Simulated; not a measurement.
System: TaP.

```cif
data_structure
_symmetry_space_group_name_H-M 'P 1'
_symmetry_Int_Tables_number 1
_cell_length_a 3.3470
_cell_length_b 3.3470
_cell_length_c 11.4769
_cell_angle_alpha 90.000
_cell_angle_beta 90.000
_cell_angle_gamma 90.000
_cell_volume 128.57
loop_
_atom_site_label
_atom_site_type_symbol
_atom_site_fract_x
_atom_site_fract_y
_atom_site_fract_z
_atom_site_occupancy
Ta1 Ta 0.00000 0.00000 0.49958 1
Ta2 Ta 0.50000 0.50000 0.99958 1
Ta3 Ta 0.50000 0.00000 0.24958 1
Ta4 Ta 0.00000 0.50000 0.74958 1
P1 P 0.50000 0.50000 0.41642 1
P2 P 0.00000 0.00000 0.91642 1
P3 P 0.00000 0.50000 0.16642 1
P4 P 0.50000 0.00000 0.66642 1
```

Space group I4₁md; a cell that goes back to a database of computed crystals (as listed there, or changed since), not necessarily the ambient phase; computed pressure about −8 GPa in this cell.

All numbers below come from Kohn-Sham DFT of a periodic cell, PBEsol, built-in PAW.

Q: What can the converged valence pseudo-density and electron localisation function tell about the bonding?

A: Ta–P (2.54 Å): the density is about 0.45 e/Å³ at the midpoint; the ELF peaks at about 0.80 in the valence shell of P, 0.8 Å from its nucleus, and is about 0.40 at the midpoint.

Q: Metal or insulator at this level of theory?

A: It is metallic or semimetallic at this level of theory: no gap opens.

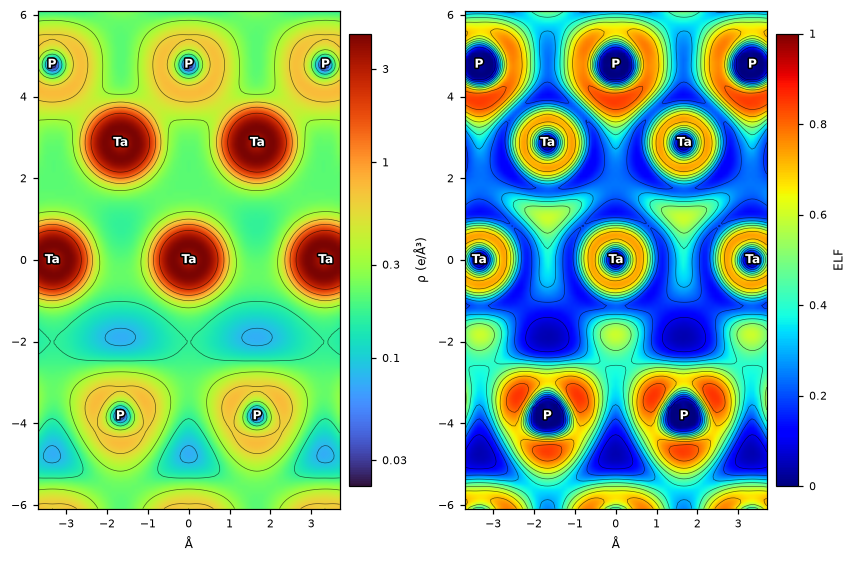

Computed valence pseudo-density and electron localisation function on the (100) plane of the conventional cell, in this order. 

Time and hardware: the PBEsol single point behind this (4 atoms in its input) took 33 s on 2 threads of Intel Xeon at 2.5 GHz (Skylake/Cascade Lake), with a peak memory of 0.5 GiB. Launch command: `dft run input.yaml --threads 2 --pin off --max-ram 5632MiB --backend cpu --events-out ev --progress --plain --runs-dir out`. The host was shared, so the time is rough. The program was a development build.
